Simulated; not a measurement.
**Run report: InGa₁₅O₂₄ (charge +1), single-point calculation (part 1 of 2)**

- system: InGa₁₅O₂₄ (defect cell, 40 atoms in the cell, total charge +1)
- method: DFT PBE, scalar-relativistic, plane waves, PAW, spin-polarised

The structure derives from a Materials Project entry. Figures and captions count atoms from 1; the log counts them from 0 in places.

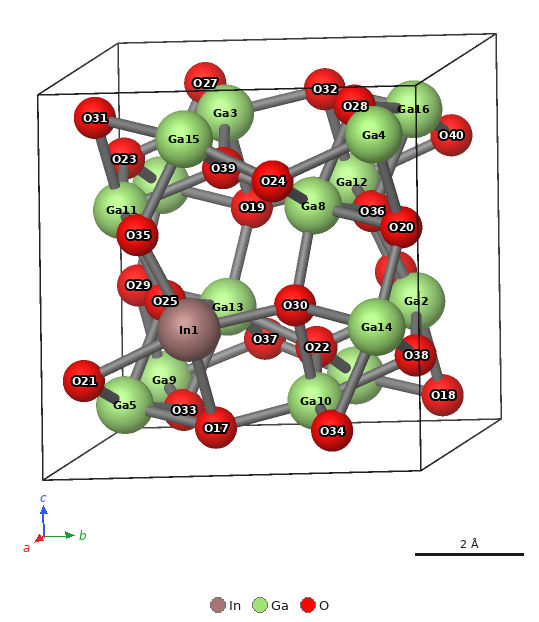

Fig. 1: The input geometry (ball-and-stick view of the cell of the calculation, seen slightly off an axis; atoms are numbered from 1 in the order of the input). Near neighbours in the crystal (not all of them lie inside the picture): In has 6 O at 2.05 to 2.21 Å; Ga has 6 O at 1.90 to 2.11 Å; O has 3 Ga at 1.90 to 2.09 Å and 1 In at 2.05 to 2.21 Å; O has 4 Ga at 1.90 to 2.11 Å.

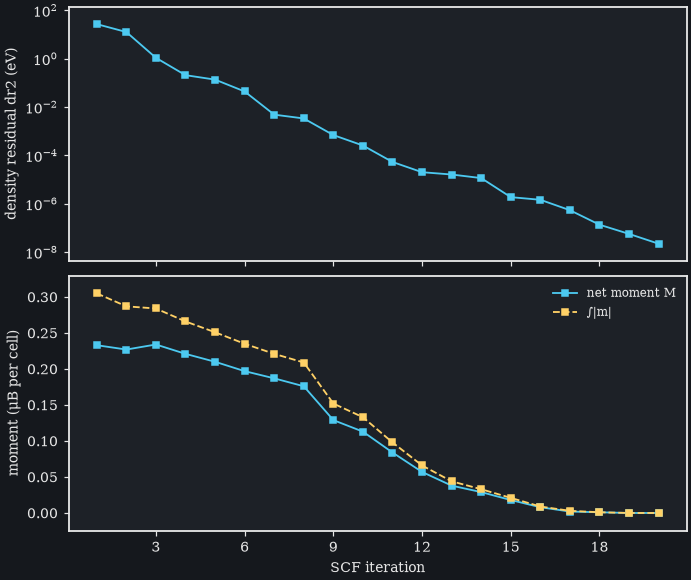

Fig. 2: Convergence of the self-consistent field: density residual dr2 and magnetic moment against the SCF iteration. The residual falls at every step. The net moment goes from 0.2 to 0.0 μB per cell, and ∫|m| falls to zero.

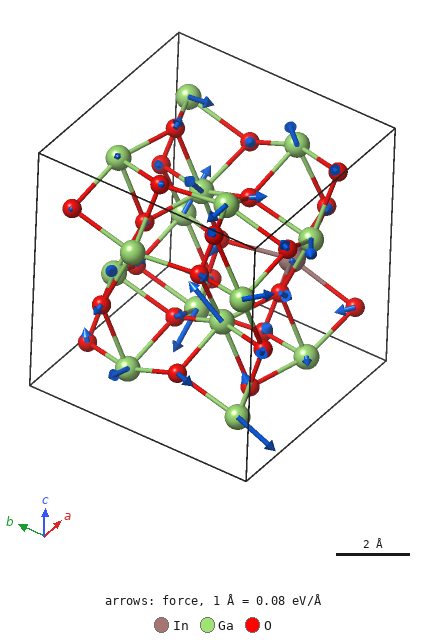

Fig. 3: Forces on the atoms as blue arrows (ball-and-stick view of the cell of the calculation, seen at an oblique angle); the smallest are left out. The largest act on Ga13, Ga14, Ga15 (0.12 eV/Å); Ga9, Ga10, Ga11 (0.11 eV/Å); Ga6 (0.08 eV/Å); Ga7, Ga8 (0.07 eV/Å), among others. Atoms are counted from 1 in the order of the input and aren't labelled in the picture. The geometry is not a stationary point of this energy.

The input that produced these results follows, with the program's output.

### The input
```yaml
crystal:
  lattice:
    - [-4.997398, -2.885249, 4.48355]
    - [4.997398, -2.885249, 4.48355]
    - [0.0, 5.770499, 4.48355]
  atoms:
    - { symbol: In, position: [0.8614193088, 0.3617341253, 0.3621265378], spin: 0.2 }
    - { symbol: Ga, position: [0.3562428259, 0.8561433529, 0.3571113044] }
    - { symbol: Ga, position: [0.3558678314, 0.356871576, 0.8568994762] }
    - { symbol: Ga, position: [0.8564488427, 0.8565106725, 0.8564923636] }
    - { symbol: Ga, position: [0.6429316806, 0.1432324121, 0.14354083] }
    - { symbol: Ga, position: [0.1471631015, 0.6483993948, 0.1413860301] }
    - { symbol: Ga, position: [0.1481413872, 0.1410176548, 0.647920818] }
    - { symbol: Ga, position: [0.6406660154, 0.6474797046, 0.6487185517] }
    - { symbol: Ga, position: [0.1483906964, 0.1413194296, 0.1419439015] }
    - { symbol: Ga, position: [0.6412229602, 0.6485944544, 0.1416008611] }
    - { symbol: Ga, position: [0.6409465146, 0.1415501173, 0.648973119] }
    - { symbol: Ga, position: [0.1435294292, 0.6438459296, 0.6441717877] }
    - { symbol: Ga, position: [0.3564944173, 0.3568069787, 0.3550129366] }
    - { symbol: Ga, position: [0.8542853142, 0.8567988464, 0.3570705831] }
    - { symbol: Ga, position: [0.8564761747, 0.3546470151, 0.8571521701] }
    - { symbol: Ga, position: [0.3546116545, 0.8548882224, 0.8553183553] }
    - { symbol: O, position: [0.7415605856, 0.4042152621, 0.0916082972] }
    - { symbol: O, position: [0.2508837436, 0.8994428161, 0.0977505599] }
    - { symbol: O, position: [0.2472451144, 0.4008367079, 0.5972023794] }
    - { symbol: O, position: [0.750054384, 0.9034088752, 0.6007274431] }
    - { symbol: O, position: [0.9039591517, 0.0912591771, 0.2422444066] }
    - { symbol: O, position: [0.4030607777, 0.6004601581, 0.2507575611] }
    - { symbol: O, position: [0.3990980706, 0.0973766801, 0.7516110367] }
    - { symbol: O, position: [0.9005061921, 0.5968078842, 0.7477877305] }
    - { symbol: O, position: [0.5909410253, 0.2418708569, 0.4045988608] }
    - { symbol: O, position: [0.0964847411, 0.7475559073, 0.401179318] }
    - { symbol: O, position: [0.1001270808, 0.2504616674, 0.9037829059] }
    - { symbol: O, position: [0.5970924723, 0.7512060065, 0.8997524773] }
    - { symbol: O, position: [0.2452323602, 0.0968239134, 0.4016219054] }
    - { symbol: O, position: [0.7378099575, 0.6167704108, 0.4035630733], spin: 0.2 }
    - { symbol: O, position: [0.7467837477, 0.0960036857, 0.9041262513] }
    - { symbol: O, position: [0.2513438734, 0.5988215251, 0.8995333614] }
    - { symbol: O, position: [0.4034966441, 0.2471109591, 0.0963371126] }
    - { symbol: O, position: [0.9009388149, 0.7454870171, 0.0971406352] }
    - { symbol: O, position: [0.9029794865, 0.2381619032, 0.6171260946], spin: 0.2 }
    - { symbol: O, position: [0.3988515635, 0.7517189873, 0.5991093383] }
    - { symbol: O, position: [0.1164640336, 0.4032694934, 0.238583886], spin: 0.2 }
    - { symbol: O, position: [0.5957188486, 0.9037980263, 0.2473592592] }
    - { symbol: O, position: [0.5965214167, 0.4012475131, 0.7458593155] }
    - { symbol: O, position: [0.0984068087, 0.8991988125, 0.7520433441] }
magnetization:
  spin_polarized: true
total_charge: 1
basis:
  ecutwfc: 420
  fft_grid_basis: typed
kpoints:
  mp_grid: { grid: [3, 3, 3] }
hamiltonian:
  xc: pbe
  pseudopotentials: { kind: paw }
scf:
  occupations: { method: gaussian, width: 0.05 }
output:
  forces: true
  stress: false
  eigenvalues: true
  bader: true
  write_density: true
  volumetric_format: npy
  populations: true
```

Launch command:
```bash
dft run input.yaml --threads 4 --pin off --max-ram 10240MiB --backend cpu --events-out ev --progress --plain --runs-dir out
```

### Output
```
Engine: dft, aarch64-unknown-linux-gnu
Pseudopotentials: kind: paw
Pseudopotential: In, paw, valence charge 13, recommended cutoff 420 eV (normal), In.paw
Pseudopotential: Ga, paw, valence charge 13, recommended cutoff 420 eV (normal), Ga.paw
Pseudopotential: O, paw, valence charge 6, recommended cutoff 420 eV (normal), O.paw
Functional definition: PBE
  parameter kappa = 0.804
  parameter beta = 0.06672455060314922
  exchange = pbe_x(kappa = kappa, mu = beta*pi^2/3)
  correlation = pbe_c(beta = beta)
Crystal: 40 atoms, lattice volume = 387.883 Å³
Basis set: ecut = 420 eV, 7599 PW (Γ), exchange–correlation on 100×100×100 points (8 copies of the dense FFT grid, shifted against one another)
Bands: 216, of which v1, the nominal top of the filled ones, is band 176 counted from 1 (175 counted from 0)
Symmetry: 1 space group operations
Space group: P1 (ITA 1), of the structure as read, at distance tolerance 7.3e-5 Å
Magnetic group: BNS 1.1 (UNI 1), of the structure as read, at distance tolerance 7.3e-5 Å
k-points: 14 of 27 (time reversal used)
Non-local potential: In, projectors of the file, l = 0: 2, l = 1: 2, l = 2: 2, l = 3: 2
Non-local potential: Ga, projectors of the file, l = 0: 2, l = 1: 2, l = 2: 3, l = 3: 1
Non-local potential: O, projectors of the file, l = 0: 2, l = 1: 2, l = 2: 1
PAW form: soft (Blöchl's): semilocal exchange-correlation on the pseudo side does not see the compensation charge
PAW one-centre angular grid: In, 590 points (default); XC on 64 Gauss nodes
PAW one-centre angular grid: Ga, 590 points (default); XC on 64 Gauss nodes
PAW one-centre angular grid: O, 110 points (default); XC on 64 Gauss nodes
Initial density: superposition of atomic densities (chi_scale 0.1, normalization cell, long waves kept (reshape's long-wave potential 0.08 eV rms))
Starting moments: Σ|m| = 0.8 μB on 4 of 40 sites
Initial wavefunctions: pseudopotential atomic-orbital guess
Functional: x = pbe(κ = 0.804, μ = 0.2195149727645171), c = pbe(β = 0.06672455060314922)
SCF iter   1: F=—  HF=-75992.067586 eV  |F-HF|=—  |Δ(HF+E_count)|=         —  Δρ=6.15e-2 (↑6.02e-2 ↓6.15e-2)  dr2=2.70e1  dr2_m=8.83e-2  M=0.233 μB ∫|m|=0.305 μB  β_m=0.30  ethr=3.10e-3  ⟨swp⟩=5.2  Hψ=20811  notcnv=0  defer=293
preconditioner: auto → Kerker (q_TF=auto, 2.683 Å⁻¹)  [metal: Δε(μ)=0.013 eV  Ē_g=19.268 eV  σ=0.050 eV  W_gap=0.15  n_scr=134 (ndim 8)  ℏωp=35.3 eV  f_vac=0.000  D(μ)=14.05/eV (n_scr^D=98)]
spin=Collinear: Kerker preconditioning applied to the charge; magnetization (m = ρ↑ − ρ↓) channel mixes plain (no charge-response kernel on spin).
SCF iter   2: F=—  HF=-75986.512833 eV  |F-HF|=—  |Δ(HF+E_count)|=    5.55e0  Δρ=4.16e-2 (↑4.08e-2 ↓4.16e-2)  dr2=1.27e1  dr2_m=4.71e-2  M=0.227 μB ∫|m|=0.287 μB  β_m=0.30  ethr=3.10e-3  ⟨swp⟩=3.0  Hψ=10580  notcnv=0  defer=936
SCF iter   3: F=—  HF=-75981.804401 eV  |F-HF|=—  |Δ(HF+E_count)|=    4.71e0  Δρ=1.10e-2 (↑1.10e-2 ↓1.06e-2)  dr2=1.09e0  dr2_m=2.47e-2  M=0.234 μB ∫|m|=0.284 μB  β_m=0.30  ethr=3.10e-3  ⟨swp⟩=2.3  Hψ=9658  notcnv=0  defer=936
SCF iter   4: F=—  HF=-75981.559217 eV  |F-HF|=—  |Δ(HF+E_count)|=   2.45e-1  Δρ=4.52e-3 (↑4.43e-3 ↓4.52e-3)  dr2=2.09e-1  dr2_m=1.40e-2  M=0.221 μB ∫|m|=0.266 μB  β_m=0.30  ethr=3.10e-4  ⟨swp⟩=2.2  Hψ=11769  notcnv=0  defer=918
SCF iter   5: F=—  HF=-75981.567217 eV  |F-HF|=—  |Δ(HF+E_count)|=   8.00e-3  Δρ=4.32e-3 (↑4.20e-3 ↓4.32e-3)  dr2=1.37e-1  dr2_m=7.99e-3  M=0.210 μB ∫|m|=0.251 μB  β_m=0.30  ethr=5.96e-5  ⟨swp⟩=2.0  Hψ=9588  notcnv=0  defer=918
SCF iter   6: F=—  HF=-75981.587322 eV  |F-HF|=—  |Δ(HF+E_count)|=   2.01e-2  Δρ=1.84e-3 (↑1.77e-3 ↓1.84e-3)  dr2=4.43e-2  dr2_m=4.66e-3  M=0.197 μB ∫|m|=0.235 μB  β_m=0.30  ethr=3.91e-5  ⟨swp⟩=2.0  Hψ=9588  notcnv=0  defer=918
SCF iter   7: F=—  HF=-75981.566209 eV  |F-HF|=—  |Δ(HF+E_count)|=   2.11e-2  Δρ=1.19e-3 (↑1.06e-3 ↓1.19e-3)  dr2=4.87e-3  dr2_m=2.77e-3  M=0.187 μB ∫|m|=0.221 μB  β_m=0.30  ethr=1.26e-5  ⟨swp⟩=2.0  Hψ=10191  notcnv=0  defer=918
Mixer restart at iter 7: flushing history
spin-set hold released at iteration 7 (site moments contracting): the magnetisation degrees of freedom join the quasi-Newton model from the next iteration; the mixer history was flushed
SCF iter   8: F=—  HF=-75981.571061 eV  |F-HF|=—  |Δ(HF+E_count)|=   4.85e-3  Δρ=9.18e-4 (↑8.37e-4 ↓9.18e-4)  dr2=3.39e-3  dr2_m=1.69e-3  M=0.176 μB ∫|m|=0.209 μB  β_m=0.65  ethr=1.39e-6  ⟨swp⟩=2.0  Hψ=7733  notcnv=0  defer=918
SCF iter   9: F=—  HF=-75981.578324 eV  |F-HF|=—  |Δ(HF+E_count)|=   7.26e-3  Δρ=2.75e-4 (↑2.75e-4 ↓2.58e-4)  dr2=6.97e-4  dr2_m=9.65e-5  M=0.129 μB ∫|m|=0.152 μB  β_m=0.62  ethr=9.66e-7  ⟨swp⟩=2.0  Hψ=10049  notcnv=0  defer=918
SCF iter  10: F=—  HF=-75981.578306 eV  |F-HF|=—  |Δ(HF+E_count)|=   1.79e-5  Δρ=1.63e-4 (↑1.47e-4 ↓1.63e-4)  dr2=2.58e-4  dr2_m=5.79e-5  M=0.113 μB ∫|m|=0.133 μB  β_m=0.81  ethr=1.99e-7  ⟨swp⟩=2.0  Hψ=8185  notcnv=0  defer=918
SCF iter  11: F=—  HF=-75981.578447 eV  |F-HF|=—  |Δ(HF+E_count)|=   1.40e-4  Δρ=1.22e-4 (↑1.22e-4 ↓7.80e-5)  dr2=5.38e-5  dr2_m=2.86e-5  M=0.084 μB ∫|m|=0.098 μB  β_m=0.91  ethr=7.36e-8  ⟨swp⟩=2.0  Hψ=9805  notcnv=0  defer=918
SCF iter  12: F=—  HF=-75981.577699 eV  |F-HF|=—  |Δ(HF+E_count)|=   7.47e-4  Δρ=9.18e-5 (↑3.96e-5 ↓9.18e-5)  dr2=2.03e-5  dr2_m=1.33e-5  M=0.057 μB ∫|m|=0.066 μB  β_m=0.95  ethr=1.53e-8  ⟨swp⟩=2.0  Hψ=10970  notcnv=0  defer=918
SCF iter  13: F=—  HF=-75981.577715 eV  |F-HF|=—  |Δ(HF+E_count)|=   1.58e-5  Δρ=6.00e-5 (↑6.00e-5 ↓4.02e-5)  dr2=1.63e-5  dr2_m=5.49e-6  M=0.038 μB ∫|m|=0.044 μB  β_m=0.98  ethr=5.78e-9  ⟨swp⟩=2.0  Hψ=10055  notcnv=0  defer=918
SCF iter  14: F=—  HF=-75981.577720 eV  |F-HF|=—  |Δ(HF+E_count)|=   4.93e-6  Δρ=4.30e-5 (↑3.70e-5 ↓4.30e-5)  dr2=1.16e-5  dr2_m=3.29e-6  M=0.029 μB ∫|m|=0.033 μB  β_m=0.99  ethr=4.64e-9  ⟨swp⟩=2.0  Hψ=10051  notcnv=0  defer=918
SCF iter  15: F=—  HF=-75981.577724 eV  |F-HF|=—  |Δ(HF+E_count)|=   4.19e-6  Δρ=2.43e-5 (↑1.91e-5 ↓2.43e-5)  dr2=1.89e-6  dr2_m=1.23e-6  M=0.018 μB ∫|m|=0.021 μB  β_m=0.99  ethr=3.30e-9  ⟨swp⟩=2.0  Hψ=10038  notcnv=0  defer=918
SCF iter  16: F=—  HF=-75981.577727 eV  |F-HF|=—  |Δ(HF+E_count)|=   2.56e-6  Δρ=1.55e-5 (↑1.09e-5 ↓1.55e-5)  dr2=1.47e-6  dr2_m=2.31e-7  M=0.008 μB ∫|m|=0.009 μB  β_m=0.85  ethr=5.38e-10  ⟨swp⟩=2.4  Hψ=10125  notcnv=0  defer=918
SCF iter  17: F=—  HF=-75981.577727 eV  |F-HF|=—  |Δ(HF+E_count)|=   3.14e-7  Δρ=7.04e-6 (↑7.04e-6 ↓4.15e-6)  dr2=5.45e-7  dr2_m=2.55e-8  M=0.002 μB ∫|m|=0.003 μB  β_m=0.79  ethr=4.19e-10  ⟨swp⟩=2.0  Hψ=10055  notcnv=0  defer=918
SCF iter  18: F=—  HF=-75981.577727 eV  |F-HF|=—  |Δ(HF+E_count)|=   6.78e-9  Δρ=2.50e-6 (↑2.50e-6 ↓1.52e-6)  dr2=1.37e-7  dr2_m=5.74e-9  M=0.001 μB ∫|m|=0.001 μB  β_m=0.84  ethr=1.55e-10  ⟨swp⟩=2.0  Hψ=8605  notcnv=0  defer=918
SCF iter  19: F=—  HF=-75981.577727 eV  |F-HF|=—  |Δ(HF+E_count)|=   3.49e-9  Δρ=1.38e-6 (↑1.38e-6 ↓1.17e-6)  dr2=5.70e-8  dr2_m=8.89e-10  M=0.000 μB ∫|m|=0.000 μB  β_m=0.81  ethr=2.85e-11  ⟨swp⟩=11.1  Hψ=28147  notcnv=0
SCF iter  20: F=-75981.577727 eV  HF=-75981.577727 eV  |F-HF|=1.82e-8  |Δ(HF+E_count)|=   6.85e-9  Δρ=7.55e-7 (↑7.21e-7 ↓7.55e-7)  dr2=2.24e-8  dr2_m=2.66e-10  M=0.000 μB ∫|m|=0.000 μB  ethr=1.62e-11  ⟨swp⟩=3.0  Hψ=15320  notcnv=0
SCF 1 converged in 20 iterations: F = -75981.577727 eV  dr2 = 2.24e-8
  greatest PAW one-centre occupation: 0.998 electrons in one spin orbital (limit 2), on the Ga atom at site 6 (counted from 0), in its partial waves of l = 2
WARN: the starting moments were not kept: the SCF closed with an absolute magnetisation of 2.9e-4 μB, where they sum to 0.8 μB in size (4 sites). That is at most 0.1 of that sum. Measured as dr2_m measures the in/out step, that magnetisation stands 6.3e-9 eV from none, at or under the dr2_threshold of 1.0e-7 eV: it is no larger than a step whose dr2_m would equal this threshold. The system may hold no moment; this SCF shows only that its start led to no more than that. To try another start: raise the starting moments (crystal.atoms[].spin, magnetization.per_species, magnetization.initial_magnetization, or on a non-collinear deck that types none of these the spinor_matrix: blocks that start its atoms; where the total moment is fixed, keep their sum and leave initial_magnetization as it is; typed ones take the place of any that the run laid by itself, positive ones on a crystal's lanthanoids without a Hubbard term where scf.initial_density.shell_occupations: [] is typed) or, if the notice of its spin-set hold's release reads "site moments contracting" or "site moments show no strong build", lengthen the hold (scf.mixing.spin_hold: { on: { confirm: 4 } }). Each may lead to a state that holds a moment. A second SCF, from the converged charge density, with the starting moments and any scf.initial_density.shell_occupations laid on it anew, would have followed, and was not run: the deck does not ask for one (magnetization.retry_lost_moments is false, the default). To let it run, set magnetization.retry_lost_moments: true and run the deck again, where that key's refused combinations let it; where memory then withholds it, that run's warning says so.
SCF converged after 20 iterations
Magnetization: 0.0003 μB (175.5001 up, 175.4999 down)
Absolute magnetization: 0.0003 μB (∫|ρ↑−ρ↓|, with the PAW one-centre terms)
Spin contamination: 0.0000 ħ² per cell (⟨S²⟩ above its minimum at these occupations)
Per-site moments (μB) at R_I (Å): [(3.227989404454128e-6, 0.8453901459495524), (-3.387347249472962e-8, 0.7905100278963044), (-3.394379120772958e-8, 0.7904918504930635), (-3.34247846044201e-8, 0.7904717964288156), (4.3111896936615686e-7, 0.78575229295099), (-8.978303589386706e-10, 0.7859655061607682), (-7.844120203213066e-10, 0.7860499997702857), (-7.606253024675404e-10, 0.7859920865362827), (2.640751655216593e-8, 0.7883967296636617), (2.5093087899606886e-8, 0.7883307232510173), (2.5623992189736875e-8, 0.7882957428060785), (7.983457822628348e-9, 0.7952524651340636), (1.773887053720451e-8, 0.7855683461633628), (1.8462840622867497e-8, 0.785540507738635), (1.6811333972070215e-8, 0.7855591097299411), (7.619270984556467e-9, 0.7921868377149145), (1.7823248076165284e-5, 0.7855591097299411), (4.467257298219889e-6, 0.7892431556067429), (7.5457830437757045e-6, 0.7952669569807793), (5.132511656501327e-6, 0.7882957428060785), (1.7898048631777408e-5, 0.785540507738635), (5.077938318881984e-6, 0.7883307232510173), (4.466938251674969e-6, 0.7892939893613076), (7.5432200760724396e-6, 0.7952524651340636), (1.7824892466201412e-5, 0.7855683461633628), (7.584640292497101e-6, 0.7952638537795563), (5.120411229459229e-6, 0.7883967296636617), (4.453120071830193e-6, 0.789242052494109), (1.0340569495708849e-5, 0.7948075023347514), (1.5670159895043194e-5, 0.7859920865362827), (1.3545327308902326e-5, 0.78575229295099), (5.007888421500427e-6, 0.7904918504930635), (1.3459574819322193e-5, 0.7858179382226071), (1.0272184728987342e-5, 0.7947218029843108), (1.5792254931381378e-5, 0.7860499997702857), (5.032072354950905e-6, 0.7905100278963044), (1.5669098011265464e-5, 0.7859655061607682), (1.3490316639673782e-5, 0.7857627767854006), (1.0264232400276056e-5, 0.7946847308106584), (5.055000574979357e-6, 0.7904717964288156)]
Free energy (F): -75981.577727 eV
Harris-Foulkes:  -75981.577727 eV  (|F-HF|=1.82e-8)
Internal energy: -75981.559434 eV  (E = F + TS)
E sigma→0 (E₀):  -75981.568580 eV
Entropy (-TS):   -0.018293 eV (-0.457 meV/atom)
Fermi energy:    9.312861 eV
--- Per-component energies (eV) ---
  E_band       = 121.053307
  E_kinetic    = 6219.524230
  E_local      = -33264.869842  (includes V_loc(G=0)·N_el)
  E_nonlocal   = 8033.747801
  E_hartree    = 14969.696936
  E_xc         = -2992.492360
  E_vxc        = -3199.333499  (∫ρ·V_xc dr)
  E_paw        = -37948.161196  (= ΣΔE_a)
  E_vpaw       = -7607.462943  (= ΣTr[D̂ρ^β])
  E_aug_tail   = 0.058245  (compensation charges beyond the density's cutoff)
  E_ewald      = -30999.063249
  E_smearing   = -0.018293  (= −TS)
  E_closure    = 0.000000  (closes the sum)
  E_deformation_potential = 18.855717  (in the stress; not in F)
  Σ components = -75981.577727   (vs F -75981.577727, Δ=0.00e0)
```

Timing: the run behind this (40 atoms in its input) took 10 min (wall time) on 4 threads of Arm Neoverse N1, with a peak memory of 2.9 GiB. The host was shared, and the program was a development build.
